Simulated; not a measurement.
# Geometry relaxation of AlRu (part 1 of 3)

- system: AlRu (22 atoms in the cell)
- method: DFT PBEsol, scalar-relativistic, plane waves, PAW, no spin polarisation

The structure derives from an entry of the Crystallography Open Database. It belongs to a series of runs on one base structure; here: wire along [0 0 1], 22 atoms a period. Figures and captions count atoms from 1; the log counts them from 0 in places.

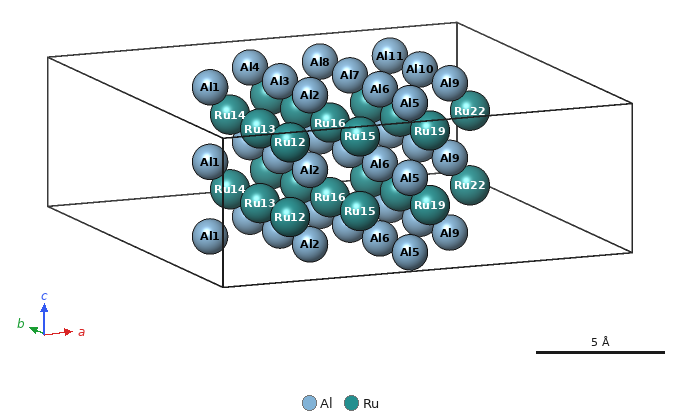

The starting structure (spheres-only view of the 2 repeat of the cell, with the vacuum cut short, seen slightly off an axis; atoms are numbered from 1 in the order of the input). An atom can appear more than once, as a periodic image.

### Key numbers

| quantity | value |
| --- | --- |
| outcome | converged |
| electrons treated | 209 |
| free energy | −69746.0790 eV |
| Fermi energy | 1.336 eV |
| gap on the k-point mesh | none (metallic) |
| final volume | 1081.01 Å³ |
| largest force (length of the vector) at the end | 0.010 eV/Å |
| hardware | 4 threads of Arm Neoverse V1, 24 GiB of memory available, shared host |
| wall time | 9.5 min (CPU time 38 min) |
| peak memory | 3.3 GiB |

### Notes

Warnings of the run: the exchange-correlation potential is rough where the density is thin.

### The input
```yaml
crystal:
  lattice:
    - [19.4, 0.0, 0.0]
    - [0.0, 19.7, 0.0]
    - [0.0, 0.0, 2.9764078219]
  atoms:
    - { symbol: Al, position: [0.2315096037, 0.5377716729, 0.0] }
    - { symbol: Al, position: [0.3849326873, 0.3866849814, 0.0] }
    - { symbol: Al, position: [0.3849326873, 0.5377716729, 0.0] }
    - { symbol: Al, position: [0.3849326873, 0.6888583643, 0.0] }
    - { symbol: Al, position: [0.5383557709, 0.2355982899, 0.0] }
    - { symbol: Al, position: [0.5383557709, 0.3866849814, 0.0] }
    - { symbol: Al, position: [0.5383557709, 0.5377716729, 0.0] }
    - { symbol: Al, position: [0.5383557709, 0.6888583643, 0.0] }
    - { symbol: Al, position: [0.6917788545, 0.3866849814, 0.0] }
    - { symbol: Al, position: [0.6917788545, 0.5377716729, 0.0] }
    - { symbol: Al, position: [0.6917788545, 0.6888583643, 0.0] }
    - { symbol: Ru, position: [0.3082211455, 0.3111416357, 0.5] }
    - { symbol: Ru, position: [0.3082211455, 0.4622283271, 0.5] }
    - { symbol: Ru, position: [0.3082211455, 0.6133150186, 0.5] }
    - { symbol: Ru, position: [0.4616442291, 0.3111416357, 0.5] }
    - { symbol: Ru, position: [0.4616442291, 0.4622283271, 0.5] }
    - { symbol: Ru, position: [0.4616442291, 0.6133150186, 0.5] }
    - { symbol: Ru, position: [0.4616442291, 0.7644017101, 0.5] }
    - { symbol: Ru, position: [0.6150673127, 0.3111416357, 0.5] }
    - { symbol: Ru, position: [0.6150673127, 0.4622283271, 0.5] }
    - { symbol: Ru, position: [0.6150673127, 0.6133150186, 0.5] }
    - { symbol: Ru, position: [0.7684903963, 0.4622283271, 0.5] }
basis:
  ecutwfc: 420
kpoints:
  mp_grid: { grid: [1, 1, 18] }
hamiltonian:
  xc: pbesol
scf:
  occupations: { method: gaussian, width: 0.05 }
output:
  forces: true
  stress: true
  eigenvalues: true
  populations: true
  write_density: true
  write_potential: true
  elf: true
  volumetric_format: npy
relax:
  adjacent_minimum: "off"
  f_tol: 0.02
  max_steps: 45
  cell: { fix: [a, b, alpha, beta, gamma], stress_tol: 0.03 }
```

Launch command:
```bash
dft run input.yaml --threads 4 --pin off --max-ram 11264MiB --backend cpu --events-out ev --progress --plain --runs-dir out
```

### What the program printed
```
Engine: dft, aarch64-unknown-linux-gnu
Pseudopotentials: kind: paw
Pseudopotential: Al, paw, valence charge 3, recommended cutoff 420 eV (normal), Al.paw
Pseudopotential: Ru, paw, valence charge 16, recommended cutoff 420 eV (normal), Ru.paw
Functional definition: PBEsol
  exchange = pbesol_x
  correlation = pbesol_c
Crystal: 22 atoms, lattice volume = 1137.524 Å³
Basis set: ecut = 420 eV, 22045 PW (Γ), exchange–correlation on 270×270×40 points (8 copies of the dense FFT grid, shifted against one another)
Bands: 127, of which v1, the nominal top of the filled ones, is band 105 counted from 1 (104 counted from 0)
Symmetry: 2 space group operations
Space group: Pm (ITA 6), of the structure as read, at distance tolerance 1.0e-4 Å
k-points: 10 of 18
Non-local potential: Al, projectors of the file, l = 0: 2, l = 1: 2, l = 2: 1
Non-local potential: Ru, projectors of the file, l = 0: 3, l = 1: 2, l = 2: 2, l = 3: 1
PAW form: soft (Blöchl's): semilocal exchange-correlation on the pseudo side does not see the compensation charge
PAW frozen core: Al, regenerated for the run's functional, and the local potential with it (the file was generated under x = pbe(κ = 0.804, μ = 0.2195149727645171), c = pbe(β = 0.06672455060314922))
PAW frozen core: Ru, regenerated for the run's functional, and the local potential with it (the file was generated under x = pbe(κ = 0.804, μ = 0.2195149727645171), c = pbe(β = 0.06672455060314922))
PAW one-centre angular grid: Al, 110 points (default); XC on 64 Gauss nodes
PAW one-centre angular grid: Ru, 590 points (default); XC on 64 Gauss nodes
Initial density: superposition of atomic densities (neutral atoms: chi_scale 0, normalization atom), corrected by the library's trained network
Initial wavefunctions: pseudopotential atomic-orbital guess
Functional: x = pbesol(κ = 0.804, μ = 0.12345679012345678), c = pbesol(β = 0.046)
SCF iter   1: F=—  HF=-69744.276991 eV  |F-HF|=—  |Δ(HF+E_count)|=         —  Δρ=8.26e-3  dr2=2.30e0  ethr=1.77e-3  ⟨swp⟩=9.8  Hψ=6216  notcnv=0  defer=21
preconditioner: auto → LDOS  [metal: Δε(μ)=0.024 eV  Ē_g=4.283 eV  σ=0.050 eV  W_gap=0.26  n_scr=132 (ndim 8)  ℏωp=12.1 eV  f_vac=0.619  D(μ)=21.14/eV (n_scr^D=100)  β→1.0]
SCF iter   2: F=—  HF=-69744.218016 eV  |F-HF|=—  |Δ(HF+E_count)|=   5.90e-2  Δρ=6.20e-3  dr2=6.76e-1  ethr=1.10e-3  ⟨swp⟩=2.0  Hψ=1980  notcnv=0  defer=142
SCF iter   3: F=—  HF=-69744.144712 eV  |F-HF|=—  |Δ(HF+E_count)|=   7.33e-2  Δρ=1.42e-3  dr2=3.48e-2  ethr=3.23e-4  ⟨swp⟩=2.1  Hψ=1766  notcnv=0  defer=142
SCF iter   4: F=—  HF=-69744.141611 eV  |F-HF|=—  |Δ(HF+E_count)|=   3.10e-3  Δρ=6.65e-4  dr2=1.69e-2  ethr=1.66e-5  ⟨swp⟩=3.3  Hψ=2688  notcnv=0  defer=142
SCF iter   5: F=—  HF=-69744.141816 eV  |F-HF|=—  |Δ(HF+E_count)|=   2.05e-4  Δρ=2.73e-4  dr2=1.99e-3  ethr=8.09e-6  ⟨swp⟩=1.0  Hψ=1128  notcnv=0  defer=142
SCF iter   6: F=—  HF=-69744.142127 eV  |F-HF|=—  |Δ(HF+E_count)|=   3.12e-4  Δρ=1.17e-4  dr2=4.23e-4  ethr=9.53e-7  ⟨swp⟩=2.0  Hψ=1618  notcnv=0  defer=142
SCF iter   7: F=—  HF=-69744.142137 eV  |F-HF|=—  |Δ(HF+E_count)|=   9.49e-6  Δρ=3.72e-5  dr2=2.88e-5  ethr=2.02e-7  ⟨swp⟩=2.2  Hψ=1678  notcnv=0  defer=142
SCF iter   8: F=—  HF=-69744.141855 eV  |F-HF|=—  |Δ(HF+E_count)|=   2.82e-4  Δρ=1.30e-5  dr2=3.73e-6  ethr=1.38e-8  ⟨swp⟩=2.0  Hψ=1779  notcnv=0  defer=142
SCF iter   9: F=—  HF=-69744.141859 eV  |F-HF|=—  |Δ(HF+E_count)|=   3.93e-6  Δρ=3.92e-6  dr2=2.54e-7  ethr=1.78e-9  ⟨swp⟩=2.1  Hψ=1571  notcnv=0  defer=142
SCF iter  10: F=-69744.141860 eV  HF=-69744.141860 eV  |F-HF|=2.48e-8  |Δ(HF+E_count)|=   6.36e-7  Δρ=1.67e-6  dr2=6.97e-8  ethr=4.78e-11  ⟨swp⟩=24.6  Hψ=11606  notcnv=0
SCF 1 converged in 10 iterations: F = -69744.141860 eV  dr2 = 6.97e-8
  greatest PAW one-centre occupation: 1.000 electrons in one spin orbital (limit 2), on the Ru atom at site 21 (counted from 0), in its partial waves of l = 0
relax step   1: F+E_penalty+E_count = -69744.14185962 eV  Δ(F+E_penalty+E_count) = +0.000e0 eV  max|allowed force component| = 1.792e0 eV/Å  Δτ_max = 0.0000 Å  P = -3.005 GPa  Ω = 1137.524 Å³  fix = [a, b, alpha, beta, gamma]  reactions: a -2.240, b -2.240 GPa; gamma +0.296 GPa/rad  (10 SCF iters, dr2 threshold 1.00e-7 eV, accepted)
Crystal: 22 atoms, lattice volume = 1107.705 Å³
Basis set: ecut = 420 eV, 21597 PW (Γ), exchange–correlation on 270×270×40 points (8 copies of the dense FFT grid, shifted against one another)
Initial density: handed on by an earlier stage of this run
Initial wavefunctions: those handed on with the density
iter 1 solved again at ethr=1.74e-3 eV; its pass at ethr=3.10e-3 eV (dr2=3.65e0 eV) is discarded
SCF iter   1: F=—  HF=-69745.758541 eV  |F-HF|=—  |Δ(HF+E_count)|=         —  Δρ=1.05e-2  dr2=3.67e0  ethr=1.74e-3  ⟨swp⟩=2.1  Hψ=6119  notcnv=0  defer=1
preconditioner: auto → LDOS  [metal: Δε(μ)=0.023 eV  Ē_g=4.552 eV  σ=0.050 eV  W_gap=0.26  n_scr=136 (ndim 8)  ℏωp=12.3 eV  f_vac=0.625  D(μ)=22.55/eV (n_scr^D=110)  β→1.0]
SCF iter   2: F=—  HF=-69745.582548 eV  |F-HF|=—  |Δ(HF+E_count)|=   1.76e-1  Δρ=5.35e-3  dr2=3.60e-1  ethr=1.74e-3  ⟨swp⟩=2.7  Hψ=2026  notcnv=0  defer=15
SCF iter   3: F=—  HF=-69745.564193 eV  |F-HF|=—  |Δ(HF+E_count)|=   1.84e-2  Δρ=2.50e-3  dr2=1.67e-1  ethr=1.72e-4  ⟨swp⟩=2.2  Hψ=2137  notcnv=0  defer=138
SCF iter   4: F=—  HF=-69745.549101 eV  |F-HF|=—  |Δ(HF+E_count)|=   1.51e-2  Δρ=6.18e-4  dr2=1.24e-2  ethr=8.01e-5  ⟨swp⟩=2.0  Hψ=1797  notcnv=0  defer=138
SCF iter   5: F=—  HF=-69745.550826 eV  |F-HF|=—  |Δ(HF+E_count)|=   1.73e-3  Δρ=2.58e-4  dr2=2.12e-3  ethr=5.94e-6  ⟨swp⟩=2.0  Hψ=1694  notcnv=0  defer=138
SCF iter   6: F=—  HF=-69745.550893 eV  |F-HF|=—  |Δ(HF+E_count)|=   6.73e-5  Δρ=9.61e-5  dr2=2.27e-4  ethr=1.01e-6  ⟨swp⟩=2.1  Hψ=1734  notcnv=0  defer=138
SCF iter   7: F=—  HF=-69745.550932 eV  |F-HF|=—  |Δ(HF+E_count)|=   3.87e-5  Δρ=2.63e-5  dr2=9.33e-6  ethr=1.08e-7  ⟨swp⟩=2.0  Hψ=1653  notcnv=0  defer=138
SCF iter   8: F=—  HF=-69745.550936 eV  |F-HF|=—  |Δ(HF+E_count)|=   3.78e-6  Δρ=9.78e-6  dr2=2.42e-6  ethr=1.05e-9  ⟨swp⟩=25.1  Hψ=13921  notcnv=0
iter 9 did not close the SCF: its close was put off until two iterations running show no level that it waits for move by more than its bar (scf_convergence_deferred on its scf_iter line)
SCF iter   9: F=-69745.550938 eV  HF=-69745.550938 eV  |F-HF|=1.25e-7  |Δ(HF+E_count)|=   2.44e-6  Δρ=3.91e-6  dr2=3.39e-7  ethr=1.05e-9  ⟨swp⟩=14.4  Hψ=10883  notcnv=0
SCF iter  10: F=-69745.550938 eV  HF=-69745.550938 eV  |F-HF|=5.95e-8  |Δ(HF+E_count)|=   2.97e-7  Δρ=1.59e-6  dr2=4.68e-8  ethr=1.62e-10  ⟨swp⟩=10.1  Hψ=10143  notcnv=0
SCF 2 converged in 10 iterations: F = -69745.550938 eV  dr2 = 4.68e-8
[... from here on the iterations of each SCF are left out, up to the last one ...]
relax step   2: F+E_penalty+E_count = -69745.55093835 eV  Δ(F+E_penalty+E_count) = -1.409e0 eV  max|allowed force component| = 6.546e-1 eV/Å  Δτ_max = 0.1997 Å  P = -1.167 GPa  Ω = 1107.705 Å³  energy of the carried Pulay correction = +2.364e-3 eV  fix = [a, b, alpha, beta, gamma]  reactions: a -0.757, b -0.757 GPa; gamma +0.131 GPa/rad  (10 SCF iters, dr2 threshold 2.20e-6 eV, accepted)
Crystal: 22 atoms, lattice volume = 1079.490 Å³
Basis set: ecut = 420 eV, 21157 PW (Γ), exchange–correlation on 270×270×40 points (8 copies of the dense FFT grid, shifted against one another)
preconditioner: auto → LDOS  [metal: Δε(μ)=0.018 eV  Ē_g=4.723 eV  σ=0.050 eV  W_gap=0.20  n_scr=136 (ndim 8)  ℏωp=12.4 eV  f_vac=0.627  D(μ)=15.34/eV (n_scr^D=74)  β→1.0]
SCF 3 converged in 9 iterations: F = -69745.972389 eV  dr2 = 4.22e-7
relax step   3: F+E_penalty+E_count = -69745.97238858 eV  Δ(F+E_penalty+E_count) = -4.215e-1 eV  max|allowed force component| = 8.823e-1 eV/Å  Δτ_max = 0.1943 Å  P = +0.415 GPa  Ω = 1079.490 Å³  energy of the carried Pulay correction = +4.660e-3 eV  fix = [a, b, alpha, beta, gamma]  reactions: a +0.371, b +0.371 GPa; gamma -0.090 GPa/rad  (9 SCF iters, dr2 threshold 2.20e-6 eV, accepted)
Crystal: 22 atoms, lattice volume = 1079.254 Å³
preconditioner: auto → LDOS  [metal: Δε(μ)=0.021 eV  Ē_g=4.677 eV  σ=0.050 eV  W_gap=0.23  n_scr=136 (ndim 8)  ℏωp=12.4 eV  f_vac=0.626  D(μ)=20.33/eV (n_scr^D=100)  β→1.0]
SCF 4 converged in 8 iterations: F = -69746.023036 eV  dr2 = 1.08e-6
relax step   4: F+E_penalty+E_count = -69746.02303637 eV  Δ(F+E_penalty+E_count) = -5.065e-2 eV  max|allowed force component| = 4.190e-1 eV/Å  Δτ_max = 0.1332 Å  P = +0.248 GPa  Ω = 1079.254 Å³  energy of the carried Pulay correction = +4.679e-3 eV  fix = [a, b, alpha, beta, gamma]  reactions: a +0.262, b +0.262 GPa; gamma -0.052 GPa/rad  (8 SCF iters, dr2 threshold 2.20e-6 eV, accepted)
Crystal: 22 atoms, lattice volume = 1078.531 Å³
Basis set: ecut = 420 eV, 21125 PW (Γ), exchange–correlation on 270×270×40 points (8 copies of the dense FFT grid, shifted against one another)
preconditioner: auto → LDOS  [metal: Δε(μ)=0.009 eV  Ē_g=4.658 eV  σ=0.050 eV  W_gap=0.10  n_scr=136 (ndim 8)  ℏωp=12.4 eV  f_vac=0.624  D(μ)=19.36/eV (n_scr^D=96)  β→1.0]
the search or the solves at the SCF's close seem to have found levels that the self-consistency loop had missed (the run counts 1). By its estimate they hold under 1e-12 electrons; where the run keeps them, the occupations were computed again with them
SCF 5 converged in 7 iterations: F = -69746.076956 eV  dr2 = 1.02e-6
relax step   5: F+E_penalty+E_count = -69746.07695578 eV  Δ(F+E_penalty+E_count) = -5.392e-2 eV  max|allowed force component| = 1.062e-1 eV/Å  Δτ_max = 0.0555 Å  P = -0.036 GPa  Ω = 1078.531 Å³  energy of the carried Pulay correction = +4.739e-3 eV  fix = [a, b, alpha, beta, gamma]  reactions: a -0.083, b -0.084 GPa; gamma -0.002 GPa/rad  (7 SCF iters, dr2 threshold 2.20e-6 eV, accepted)
Crystal: 22 atoms, lattice volume = 1080.709 Å³
Basis set: ecut = 420 eV, 21189 PW (Γ), exchange–correlation on 270×270×40 points (8 copies of the dense FFT grid, shifted against one another)
preconditioner: auto → LDOS  [metal: Δε(μ)=0.025 eV  Ē_g=4.673 eV  σ=0.050 eV  W_gap=0.28  n_scr=136 (ndim 8)  ℏωp=12.4 eV  f_vac=0.626  D(μ)=20.16/eV (n_scr^D=100)  β→1.0]
SCF 6 converged in 8 iterations: F = -69746.082659 eV  dr2 = 1.21e-7
relax step   6: F+E_penalty+E_count = -69746.08265894 eV  Δ(F+E_penalty+E_count) = -5.703e-3 eV  max|allowed force component| = 5.596e-2 eV/Å  Δτ_max = 0.0289 Å  P = +0.028 GPa  Ω = 1080.709 Å³  energy of the carried Pulay correction = +4.559e-3 eV  fix = [a, b, alpha, beta, gamma]  reactions: a +0.025, b +0.025 GPa; gamma -0.019 GPa/rad  (8 SCF iters, dr2 threshold 7.05e-7 eV, accepted)
Crystal: 22 atoms, lattice volume = 1081.010 Å³
preconditioner: auto → LDOS  [metal: Δε(μ)=0.037 eV  Ē_g=4.669 eV  σ=0.050 eV  W_gap=0.40  n_scr=136 (ndim 8)  ℏωp=12.4 eV  f_vac=0.625  D(μ)=19.26/eV (n_scr^D=96)  β→1.0]
SCF 7 converged in 7 iterations: F = -69746.083314 eV  dr2 = 4.05e-8
relax step   7: F+E_penalty+E_count = -69746.08331428 eV  Δ(F+E_penalty+E_count) = -6.553e-4 eV  max|allowed force component| = 9.013e-3 eV/Å  Δτ_max = 0.0067 Å  P = +0.002 GPa  Ω = 1081.010 Å³  energy of the carried Pulay correction = +4.534e-3 eV  fix = [a, b, alpha, beta, gamma]  reactions: a +0.003, b +0.003 GPa; gamma +0.001 GPa/rad  (7 SCF iters, dr2 threshold 1.96e-7 eV, accepted)
Initial wavefunctions: pseudopotential atomic-orbital guess (no wavefunctions were taken with the density)
iter 1 solved again at ethr=1.76e-6 eV; its pass at ethr=3.10e-3 eV (dr2=3.67e-3 eV) is discarded
SCF iter   1: F=—  HF=-69746.078872 eV  |F-HF|=—  |Δ(HF+E_count)|=         —  Δρ=6.28e-5  dr2=6.42e-6  ethr=1.76e-6  ⟨swp⟩=5.2  Hψ=9840  notcnv=0
eigensolver tolerance schedule: the retry pair's looser diagonalisation over-reported the residual by 570.94 of it (diagonalisation noise at 0.48 of the residual, at the tolerance the schedule requests for it); recorded, not acted on — ethr = c·dr2/N_el stays at c = 1.0e-1
preconditioner: auto → LDOS  [metal: Δε(μ)=0.037 eV  Ē_g=4.669 eV  σ=0.050 eV  W_gap=0.40  n_scr=136 (ndim 8)  ℏωp=12.4 eV  f_vac=0.625  D(μ)=19.51/eV (n_scr^D=96)  β→1.0]
SCF iter   2: F=—  HF=-69746.079014 eV  |F-HF|=—  |Δ(HF+E_count)|=   1.41e-4  Δρ=2.12e-5  dr2=3.66e-6  ethr=3.07e-9  ⟨swp⟩=3.4  Hψ=2910  notcnv=0
SCF iter   3: F=—  HF=-69746.079013 eV  |F-HF|=—  |Δ(HF+E_count)|=   7.27e-7  Δρ=6.19e-6  dr2=5.45e-7  ethr=1.75e-9  ⟨swp⟩=2.5  Hψ=2335  notcnv=0
SCF iter   4: F=—  HF=-69746.079013 eV  |F-HF|=—  |Δ(HF+E_count)|=   2.91e-8  Δρ=1.55e-6  dr2=3.21e-8  ethr=2.61e-10  ⟨swp⟩=3.4  Hψ=2706  notcnv=0
SCF iter   5: F=—  HF=-69746.079013 eV  |F-HF|=—  |Δ(HF+E_count)|=  7.71e-10  Δρ=4.01e-7  dr2=2.27e-9  ethr=1.53e-11  ⟨swp⟩=2.6  Hψ=2186  notcnv=0
SCF iter   6: F=—  HF=-69746.079013 eV  |F-HF|=—  |Δ(HF+E_count)|=   1.15e-9  Δρ=1.25e-7  dr2=4.51e-10  ethr=1.09e-12  ⟨swp⟩=2.7  Hψ=2395  notcnv=0
SCF iter   7: F=—  HF=-69746.079013 eV  |F-HF|=—  |Δ(HF+E_count)|=  3.64e-10  Δρ=4.82e-8  dr2=8.71e-11  ethr=1.00e-12  ⟨swp⟩=1.0  Hψ=1270  notcnv=0
SCF iter   8: F=-69746.079013 eV  HF=-69746.079013 eV  |F-HF|=4.37e-11  |Δ(HF+E_count)|=  8.73e-11  Δρ=1.63e-8  dr2=9.52e-12  ethr=1.00e-12  ⟨swp⟩=11.1  Hψ=7023  notcnv=0
SCF 8 converged in 8 iterations: F = -69746.079013 eV  dr2 = 9.52e-12
relax step   8: F+E_penalty+E_count = -69746.07901300 eV  Δ(F+E_penalty+E_count) = +4.301e-3 eV  max|allowed force component| = 8.976e-3 eV/Å  Δτ_max = 0.0000 Å  P = +0.002 GPa  Ω = 1081.010 Å³  fix = [a, b, alpha, beta, gamma]  reactions: a +0.003, b +0.003 GPa; gamma +0.001 GPa/rad  stress off target by 1.02e-3 GPa on what of the cell is left free  SCF on the basis re-selected at this cell (its energy is not comparable with the rows above)  (8 SCF iters)
```

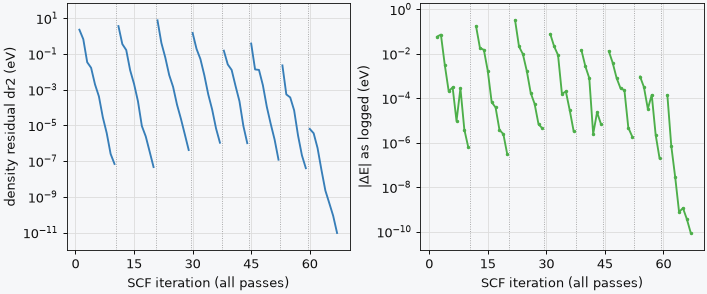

Convergence of the self-consistent field: density residual dr2 and size of the energy change against the SCF iteration. The dotted lines part the SCF passes of the relaxation: geometry steps, rejected trials and re-solves on a re-selected basis. The 8 passes take 7 to 10 iterations each, 67 in all.

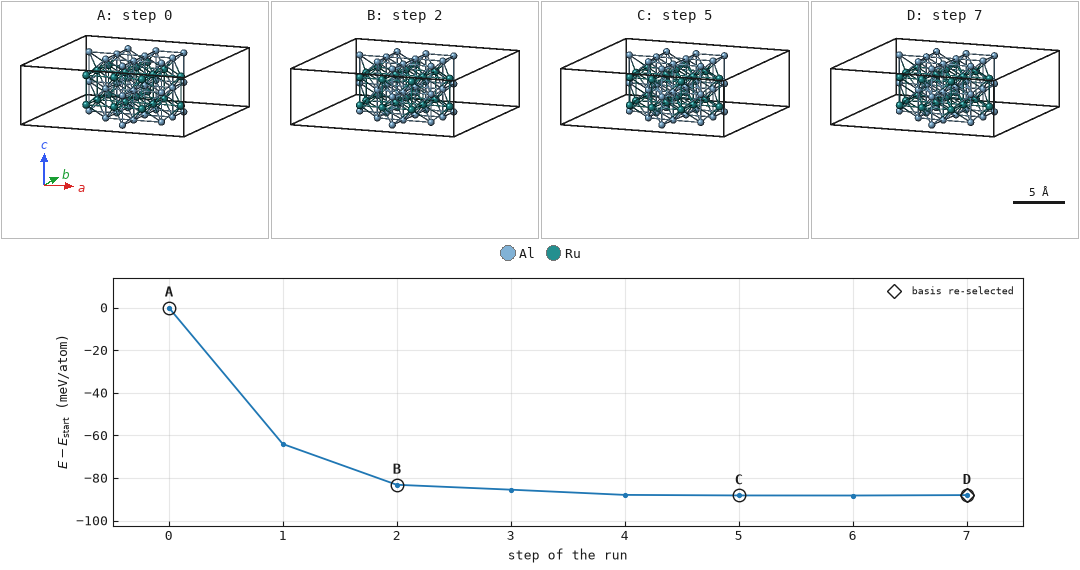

Frames of the relaxation (ball-and-stick view of the 2 repeat of the cell, with the vacuum cut short (origin shifted), seen slightly off an axis) above the curves, on which the letters mark them (the first geometry is step 0 here and step 1 in the log).
